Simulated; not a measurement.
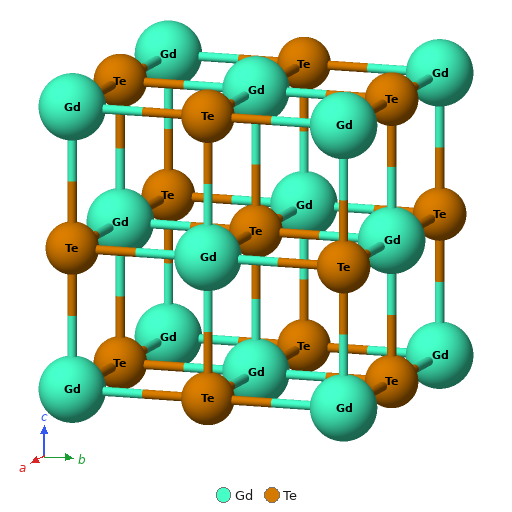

System: GdTe, space group Fm-3m (No. 225). The picture shows the conventional cell.

The given structure:
```cif
data_structure
_symmetry_space_group_name_H-M 'P 1'
_symmetry_Int_Tables_number 1
_cell_length_a 4.4023
_cell_length_b 4.4023
_cell_length_c 4.4023
_cell_angle_alpha 60.000
_cell_angle_beta 60.000
_cell_angle_gamma 60.000
_cell_volume 60.33
loop_
_atom_site_label
_atom_site_type_symbol
_atom_site_fract_x
_atom_site_fract_y
_atom_site_fract_z
_atom_site_occupancy
Gd1 Gd 0.00000 0.00000 0.00000 1
Te1 Te 0.50000 0.50000 0.50000 1
```

Calculation: periodic Kohn-Sham DFT of a crystal at fixed atoms, scaled to the stated factor times the given cell; pressure positive in compression. Level: PBE, collinear spin. The state reached is ferromagnetic.

- method: frozen-core PAW
- relativity: scalar
- k mesh: 9×9×9
- occupations: Fermi–Dirac
- smearing width: 0.05 eV
- wave cutoff: 420 eV
- PAW set: soft_2

V(given) is 30.17 Å³/atom.

What does the calculation give for the pressure and cell moment against V/V(given)? The V/V(given) takes the values 0.941, 0.980, 1.000, 1.020, 1.060.

The pressure falls from 4.930 GPa at V/V(given) 0.941 to −1.940 GPa at 1.060, and changes sign near 1.018. The cell moment falls from 6.829 μB at V/V(given) 0.941 to 6.818 μB at 1.060. The volume at zero pressure from a fit of the pressures is 30.7 Å³/atom. The bulk modulus from that fit is 52.5 GPa.

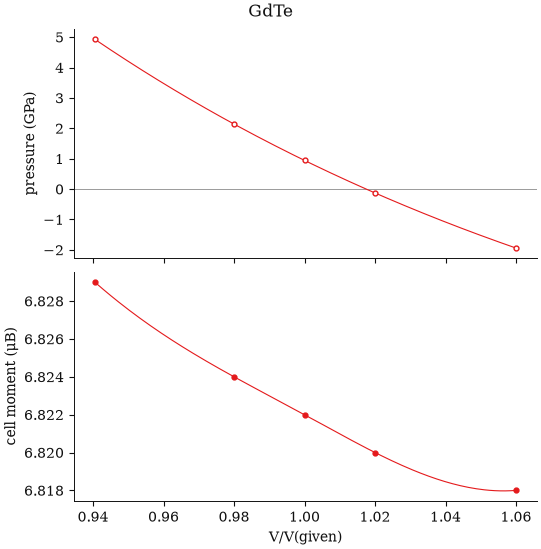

Caveats: no spin-orbit coupling on heavy atoms; open f shell, the state may not be the lowest.

Cost: 5 timed runs behind this (inputs of 2 atoms) took 16 to 34 s of wall time each (median 19 s), on one thread (processor not recorded). Launch command: `dft run input.yaml --threads 1 --pin off --max-ram 3072MiB --backend cpu --events-out ev --progress --plain --runs-dir out`. The program was a development build.
